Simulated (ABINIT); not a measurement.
**Projected density-of-states run, with input and output: ZrS₂ (part 2 of 2)**

Continued. System: ZrS₂ (P-3m1, 3 atoms in the cell). Method: Kohn-Sham DFT of a periodic cell, PBEsol, DFT+U, JTH PAW PBE v2.0, no spin polarisation (ABINIT 10.8.3); cutoff 544.23 eV, 8×8×5 k-mesh, fermi-dirac of 0.05 eV. The structure derives from a Materials Project entry.

Geometry of the input (Å; fractional positions):
```
3.6914  0.0000  0.0000
-1.8457  3.1968  0.0000
0.0000  0.0000  6.0411
Zr 0.0000  0.0000  0.0000
S  0.3333  0.6667  0.2379
S  0.6667  0.3333  0.7621
```

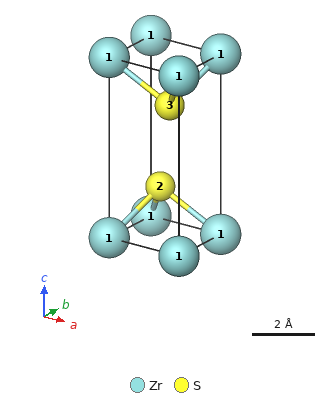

*The structure as given in the input (ball-and-stick view of the cell of the calculation, seen slightly off an axis; atoms are numbered from 1 in the order of the input). An atom can appear more than once, as a periodic image.*

Output, continued:
```
 ----iterations are completed or convergence reached----

 Mean square residual over all n,k,spin=   76.597E-08; max=  16.051E-05
 reduced coordinates (array xred) for    3 atoms
       0.000000000000      0.000000000000      0.000000000000
       0.333333333333      0.666666666667      0.237909970000
       0.666666666667      0.333333333333      0.762090030000
 rms dE/dt=  3.4403E-02; max dE/dt=  7.2981E-02; dE/dt below (all hartree)
    1       0.000000000000      0.000000000000      0.000000000000
    2      -0.000000000000      0.000000000000     -0.072980525657
    3       0.000000000000     -0.000000000000      0.072980525657

 cartesian coordinates (angstrom) at end:
    1      0.00000000000000     0.00000000000000     0.00000000000000
    2     -0.00000000001764     2.13122070733856     1.43723244924514
    3      1.84569127362720     1.06561035366928     4.60384455667074

 cartesian forces (hartree/bohr) at end:
    1     -0.00000000000000    -0.00000000000000    -0.00000000000000
    2      0.00000000000000    -0.00000000000000     0.00639283871953
    3     -0.00000000000000     0.00000000000000    -0.00639283871953
 frms,max,avg= 3.0136131E-03 6.3928387E-03   0.000E+00  0.000E+00  0.000E+00 h/b

 cartesian forces (eV/Angstrom) at end:
    1     -0.00000000000000    -0.00000000000000    -0.00000000000000
    2      0.00000000000000    -0.00000000000000     0.32873298422373
    3     -0.00000000000000     0.00000000000000    -0.32873298422373
 frms,max,avg= 1.5496621E-01 3.2873298E-01   0.000E+00  0.000E+00  0.000E+00 e/A
 length scales=  1.000000000000  1.000000000000  1.000000000000 bohr
              =  0.529177210544  0.529177210544  0.529177210544 angstroms
 Fermi (or HOMO) energy (hartree) =   0.22625   Average Vxc (hartree)=  -0.35556
 Eigenvalues (hartree) for nkpt=  40  k points:
 kpt#   1, nband= 16, wtk=  0.00313, kpt=  0.0000  0.0000  0.0000 (reduced coord)
  -1.65882   -0.84936   -0.84444   -0.84444   -0.26820   -0.21377    0.04115    0.10212
   0.10212    0.19246    0.19246    0.19493    0.28768    0.28768    0.31491    0.39723
      occupation numbers for kpt#   1
   2.00000    2.00000    2.00000    2.00000    2.00000    2.00000    2.00000    2.00000
   2.00000    2.00000    2.00000    2.00000    0.00000    0.00000    0.00000    0.00000
 prteigrs : prtvol=0 or 1, do not print more k-points.

--- !EnergyTerms
iteration_state     : {dtset: 1, }
comment             : Components of total free energy in Hartree
kinetic             :  2.08759227049992E+01
hartree             :  1.80089672791419E+01
xc                  : -1.40428024902546E+01
Ewald energy        : -4.66085508620856E+01
psp_core            :  1.10097015115230E+00
local_psp           : -6.25292243743890E+01
PAW spherical_terms :  1.50297307058338E+01
internal            : -6.81649868856019E+01
'-kT*entropy'       : -3.84659195842291E-10
total_energy        : -6.81649868859865E+01
total_energy_eV     : -1.85486378660681E+03
...

--- !EnergyTermsDC
iteration_state     : {dtset: 1, }
comment             : '"Double-counting" decomposition of free energy'
band_energy         : -7.95249475131657E+00
Ewald energy        : -4.66085508620856E+01
psp_core            :  1.10097015115230E+00
xc_dc               : -1.68343063259390E+01
PAW spherical_terms :  2.12940203322146E+00
internal            : -6.81649797549674E+01
'-kT*entropy'       : -3.84659195842291E-10
total_energy_dc     : -6.81649797553520E+01
total_energy_dc_eV  : -1.85486359257236E+03
...

--- !EnergyTermsWithPAWCore
iteration_state     : {dtset: 1, }
comment             : 'Components of total free energy, including PAW core contributions'
Total energy        : -4.39396002682305E+03
Total energy DC     : -4.39396001969242E+03
Total energy (eV)   : -1.19565743439283E+05
Total energy DC (eV): -1.19565743245249E+05
...

 Cartesian components of stress tensor (hartree/bohr^3)
  sigma(1 1)= -7.31445435E-05  sigma(3 2)=  0.00000000E+00
  sigma(2 2)= -7.31445435E-05  sigma(3 1)=  0.00000000E+00
  sigma(3 3)= -6.82242686E-05  sigma(2 1)=  1.83355964E-14

-Cartesian components of stress tensor (GPa)         [Pressure=  2.1037E+00 GPa]
- sigma(1 1)= -2.15198677E+00  sigma(3 2)=  0.00000000E+00
- sigma(2 2)= -2.15198677E+00  sigma(3 1)=  0.00000000E+00
- sigma(3 3)= -2.00722728E+00  sigma(2 1)=  5.39451869E-10

================================================================================
== DATASET  2 ==================================================================

--- !DatasetInfo
iteration_state: {dtset: 2, }
dimensions: {natom: 3, nkpt: 94, mband: 20, nsppol: 1, nspinor: 1, nspden: 1, mpw: 2073, }
cutoff_energies: {ecut:  20.0, pawecutdg:  40.0, }
electrons: {nelect:   2.40000000E+01, charge:   0.00000000E+00, occopt:   3.00000000E+00, tsmear:   1.83746611E-03, }
meta: {optdriver: 0, ionmov: 0, optcell: 0, iscf: -3, paral_kgb: 0, }
...

 mkfilename : getden/=0, take file _DEN from output of DATASET   1.

 Real(R)+Recip(G) space primitive vectors, cartesian coordinates (Bohr,Bohr^-1):
 R(1)=  6.9757020  0.0000000  0.0000000  G(1)=  0.1433547  0.0827659  0.0000000
 R(2)= -3.4878510  6.0411352  0.0000000  G(2)=  0.0000000  0.1655318  0.0000000
 R(3)=  0.0000000  0.0000000 11.4159810  G(3)=  0.0000000  0.0000000  0.0875965
 Unit cell volume ucvol=  4.8108267E+02 bohr^3
 Angles (23,13,12)=  9.00000000E+01  9.00000000E+01  1.20000000E+02 degrees

 Coarse grid specifications (used for wave-functions):

 getcut: wavevector=  0.0000  0.0000  0.0000  ngfft=  30  30  48
         ecut(hartree)=     20.000   => boxcut(ratio)=   2.08856

 Fine grid specifications (used for densities):

 getcut: wavevector=  0.0000  0.0000  0.0000  ngfft=  40  40  72
         ecut(hartree)=     40.000   => boxcut(ratio)=   2.01408
--------------------------------------------------------------------------------

 ******************************************
 DFT+U Method used: FLL
 ******************************************

================================================================================

--- !BeginCycle
iteration_state: {dtset: 2, }
solver: {iscf: -3, nstep: 100, nline: 4, wfoptalg: 10, }
tolerances: {tolwfr: 1.00E-10, }
...

     iter   Etot(hartree)      deltaE(h)  residm     vres2
 Non-SCF case, kpt    1 (  0.00000  0.00000  0.00000), residuals and eigenvalues=
  7.90E-11  9.27E-11  5.13E-11  8.32E-11  2.88E-11  3.66E-11  4.85E-11  2.30E-11
  5.04E-11  2.06E-11  7.80E-11  6.41E-11  7.11E-11  2.46E-11  3.77E-11  8.04E-11
  8.56E-10  9.85E-11  3.16E-09  9.96E-09
 -1.6588E+00 -8.4936E-01 -8.4444E-01 -8.4444E-01 -2.6820E-01 -2.1377E-01
  4.1154E-02  1.0212E-01  1.0212E-01  1.9246E-01  1.9246E-01  1.9493E-01
  2.8768E-01  2.8768E-01  3.1491E-01  3.9580E-01  3.9841E-01  4.0072E-01
  4.0072E-01  5.3571E-01
 prteigrs : prtvol=0 or 1, do not print more k-points.

--- !ResultsGS
iteration_state: {dtset: 2, }
comment   : Summary of ground state results
lattice_vectors:
- [  6.9757020,   0.0000000,   0.0000000, ]
- [ -3.4878510,   6.0411352,   0.0000000, ]
- [  0.0000000,   0.0000000,  11.4159810, ]
lattice_lengths: [   6.97570,    6.97570,   11.41598, ]
lattice_angles: [ 90.000,  90.000, 120.000, ] # degrees, (23, 13, 12)
lattice_volume:   4.8108267E+02
convergence: {deltae:  0.000E+00, res2:  0.000E+00, residm:  9.998E-11, diffor:  0.000E+00, }
etotal    :  -6.81649798E+01
entropy   :   0.00000000E+00
fermie    :   2.26209938E-01
cartesian_stress_tensor: null
pressure_GPa: null
xred      :
- [  0.0000E+00,   0.0000E+00,   0.0000E+00, Zr]
- [  3.3333E-01,   6.6667E-01,   2.3791E-01,  S]
- [  6.6667E-01,   3.3333E-01,   7.6209E-01,  S]
cartesian_forces: null
force_length_stats: {min: null, max: null, mean: null, }
...

 Integrated electronic density in atomic spheres:
 ------------------------------------------------
 Atom  Sphere_radius  Integrated_density
    1        2.22030          8.72466305
    2        1.90380          3.61057002
    3        1.90380          3.61057002

 ---------- DFT+U DATA ---------------------------------------------------

 ====== For Atom     1, occupations for correlated orbitals. lpawu =   2

 == Occupation matrix for correlated orbitals:

 Up component only...
     0.07725    0.00000    0.00000   -0.04360    0.00000
     0.00000    0.09950    0.00000    0.00000   -0.04360
     0.00000    0.00000    0.04166    0.00000    0.00000
    -0.04360    0.00000    0.00000    0.09950    0.00000
     0.00000   -0.04360    0.00000    0.00000    0.07725

================================================================================

 ----iterations are completed or convergence reached----

 Mean square residual over all n,k,spin=   53.839E-12; max=  99.982E-12
 reduced coordinates (array xred) for    3 atoms
       0.000000000000      0.000000000000      0.000000000000
       0.333333333333      0.666666666667      0.237909970000
       0.666666666667      0.333333333333      0.762090030000

 cartesian coordinates (angstrom) at end:
    1      0.00000000000000     0.00000000000000     0.00000000000000
    2     -0.00000000001764     2.13122070733856     1.43723244924514
    3      1.84569127362720     1.06561035366928     4.60384455667074
 length scales=  1.000000000000  1.000000000000  1.000000000000 bohr
              =  0.529177210544  0.529177210544  0.529177210544 angstroms
 Eigenvalues (hartree) for nkpt=  94  k points:
 kpt#   1, nband= 20, wtk=  0.00118, kpt=  0.0000  0.0000  0.0000 (reduced coord)
  -1.65882   -0.84936   -0.84444   -0.84444   -0.26820   -0.21377    0.04115    0.10212
   0.10212    0.19246    0.19246    0.19493    0.28768    0.28768    0.31491    0.39580
   0.39841    0.40072    0.40072    0.53571
      occupation numbers for kpt#   1
   2.00000    2.00000    2.00000    2.00000    2.00000    2.00000    2.00000    2.00000
   2.00000    2.00000    2.00000    2.00000    0.00000    0.00000    0.00000    0.00000
   0.00000    0.00000    0.00000    0.00000
 prteigrs : prtvol=0 or 1, do not print more k-points.

--- !EnergyTerms
iteration_state     : {dtset: 2, }
comment             : Components of total free energy in Hartree
kinetic             :  2.08755983408383E+01
hartree             :  1.80089673170221E+01
xc                  : -1.40428015840972E+01
Ewald energy        : -4.66085508620856E+01
psp_core            :  1.10097015115230E+00
local_psp           : -6.25292248108977E+01
PAW spherical_terms :  1.50297373289354E+01
internal            : -6.81653041191324E+01
'-kT*entropy'       : -2.75818898836516E-10
total_energy        : -6.81653041194082E+01
total_energy_eV     : -1.85487241896798E+03
...

--- !EnergyTermsDC
iteration_state     : {dtset: 2, }
comment             : '"Double-counting" decomposition of free energy'
band_energy         : -7.95251938199588E+00
Ewald energy        : -4.66085508620856E+01
psp_core            :  1.10097015115230E+00
xc_dc               : -1.68343066872087E+01
PAW spherical_terms :  2.12940229720800E+00
internal            : -6.81650044829298E+01
'-kT*entropy'       : -2.75818898836516E-10
total_energy_dc     : -6.81650044832057E+01
total_energy_dc_eV  : -1.85486426545154E+03
...

--- !EnergyTermsWithPAWCore
iteration_state     : {dtset: 2, }
comment             : 'Components of total free energy, including PAW core contributions'
Total energy        : -4.39396034405648E+03
Total energy DC     : -4.39396004442027E+03
Total energy (eV)   : -1.19565752071644E+05
Total energy DC (eV): -1.19565743918128E+05
...

== END DATASET(S) ==============================================================
================================================================================

 -outvars: echo values of variables after computation  --------
            acell      1.0000000000E+00  1.0000000000E+00  1.0000000000E+00 Bohr
           etotal1    -6.8164979755E+01
           etotal2    -6.8164979755E+01
            fcart1    -2.5733564953E-29 -1.4857280653E-29 -0.0000000000E+00
                       5.1467129905E-29 -5.9429122610E-29  6.3928387195E-03
                      -2.5733564953E-29  7.4286403263E-29 -6.3928387195E-03
            rprim      6.9757020403E+00  0.0000000000E+00  0.0000000000E+00
                      -3.4878510202E+00  6.0411351761E+00  0.0000000000E+00
                       0.0000000000E+00  0.0000000000E+00  1.1415981047E+01
           strten1    -7.3144543498E-05 -7.3144543476E-05 -6.8224268573E-05
                       0.0000000000E+00  0.0000000000E+00  1.8335596357E-14
           xangst      0.0000000000E+00  0.0000000000E+00  0.0000000000E+00
                      -1.7639701785E-11  2.1312207073E+00  1.4372324492E+00
                       1.8456912736E+00  1.0656103537E+00  4.6038445567E+00
             xred      0.0000000000E+00  0.0000000000E+00  0.0000000000E+00
                       3.3333333333E-01  6.6666666667E-01  2.3790997000E-01
                       6.6666666667E-01  3.3333333333E-01  7.6209003000E-01
 Calculation completed.
```

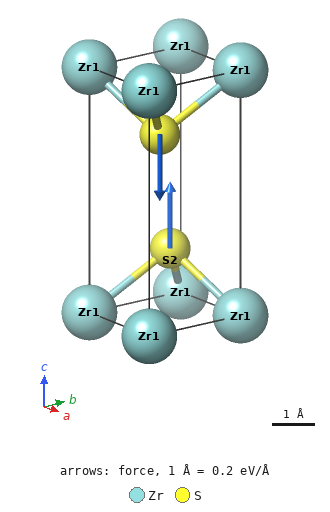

*Forces on the atoms as blue arrows (ball-and-stick view of the cell of the calculation, seen slightly off an axis; atoms are numbered from 1 in the order of the input).*

The largest act on S2, S3 (0.33 eV/Å). The geometry is not a stationary point of this energy.

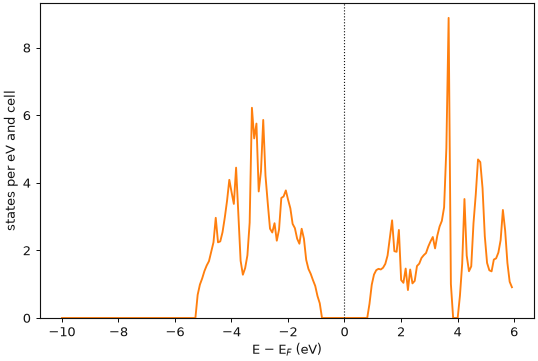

*Density of states from the levels on the mesh of the run, whose fine structure reflects that mesh, with energies from the Fermi level of the run.*

At the top of the window the curve may fall because the computed bands end.

Summary:

- outcome: converged
- space group (tolerance 0.01 Å): P-3m1 (164)
- electrons treated: 24
- free energy: −1854.8636 eV
- Fermi energy: 6.157 eV
- gap on the k-point mesh: 1.60 eV
- pressure: 2.10 GPa
- largest force (length of the vector): 0.329 eV/Å
- hardware: 1 thread of Arm Neoverse V1, 24 GiB of memory available, shared host
